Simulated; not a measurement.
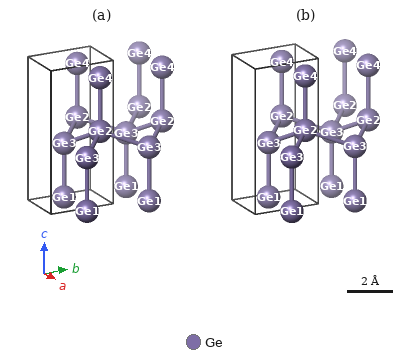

The structure of crystalline Ge (set up in P6_3/mmc) before (left) and after (right) a relaxation, at one scale.

Style: ball-and-stick. Shown: the cell of the calculation, repeated 2 × 2 × 1 with one cell outlined, slightly off an axis.

These are results of an electronic-structure code, DFT PBE, scalar-relativistic, plane waves, PAW, not measurements.

Input file:
```yaml
crystal:
  lattice:
    - [3.9975858431, 0.0, 0.0]
    - [-1.9987929216, 3.462010894, 0.0]
    - [0.0, 0.0, 6.59937795]
  atoms:
    - { symbol: Ge, position: [0.66666667, 0.33333333, 0.06290125] }
    - { symbol: Ge, position: [0.33333333, 0.66666667, 0.56290125] }
    - { symbol: Ge, position: [0.66666667, 0.33333333, 0.43709875] }
    - { symbol: Ge, position: [0.33333333, 0.66666667, 0.93709875] }
basis:
  ecutwfc: 420
kpoints:
  mp_grid: { grid: [12, 12, 6] }
hamiltonian:
  xc: pbe
scf:
  occupations: { method: gaussian, width: 0.01 }
output:
  forces: true
  stress: true
  eigenvalues: true
relax:
  adjacent_minimum: "off"
  f_tol: 0.005
  max_steps: 80
  cell: { stress_tol: 0.05 }
```

Command:
```bash
dft run input.yaml --threads 1 --pin off --max-ram 2560MiB --backend cpu --events-out ev --progress --plain --runs-dir out
```

**What changed between the two?**

The atoms keep their places relative to the cell (all moves are under 0.005 Å). The drawn cell changes as follows: a = b 3.998 → 4.058 Å (+1.5 %), c 6.599 → 6.693 Å (+1.4 %); the volume changes by +4.5 %. Some distances before and after: Ge1–Ge4 2.453 → 2.489 Å, Ge1–Ge3 2.469 → 2.506 Å. The space group stays P6_3/mmc (No. 194). Over 4 accepted moves (5 points after the start) the energy falls by 35.9 meV per cell of the calculation. The largest force component goes from 0.0087 to under 0.0001 eV/Å. Pressure: 2.90 GPa at the start and 0.00 GPa at the end. At 1 point the geometry stayed and the basis and grid were re-selected for the new cell (energy shift of 0.7 meV per cell of the calculation at most each time).

Timing: a run of the PBE cell relaxation behind this (4 atoms in its input) took 60 s of wall time on one thread of Arm Neoverse V2. The host was shared, and the program was a development build.
